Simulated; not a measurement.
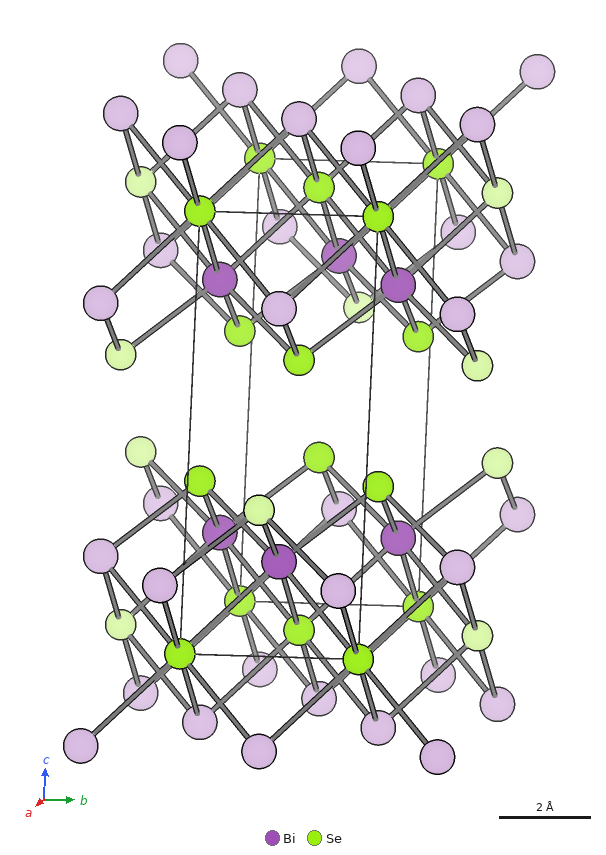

Crystal structure, ball-and-stick style, seen slightly off an axis. Thin lines show the conventional unit cell, with boundary atoms drawn in all their periodic places. Atoms just outside the outline that bond to atoms inside are added, in fainter colours. Cell: a = 7.176 Å, b = 4.019 Å, c = 9.840 Å, α = 90.00°, β = 104.07°, γ = 90.00°.

- The solid is Bi2Se3.
- The structure has C2/m (No. 12) symmetry and a base-centred monoclinic lattice.
- In the cell are 4 Bi, 6 Se, which makes 2 formula units.
- Bi is surrounded by six Se in a distorted octahedral arrangement at about 2.8 to 3.1 Å. Se takes two kinds of site: 2a with six Bi in a distorted octahedral arrangement at about 3.0 Å; 4i with three Bi in a trigonal pyramidal arrangement at about 2.8 Å.
- The bonds build Bi2Se3 layers parallel to (001).

Provenance: a structure as deposited in the Crystallography Open Database. The cell was then strained or its atoms displaced on purpose. The program was used for an electronic-structure calculation on it.

Timing: the PBEsol single point behind this (5 atoms in its input) needed 77 s (wall time) on one thread of AMD EPYC 9R45 (Zen 5), with a peak memory of 1.9 GiB. The host was shared, and the program was a development build.
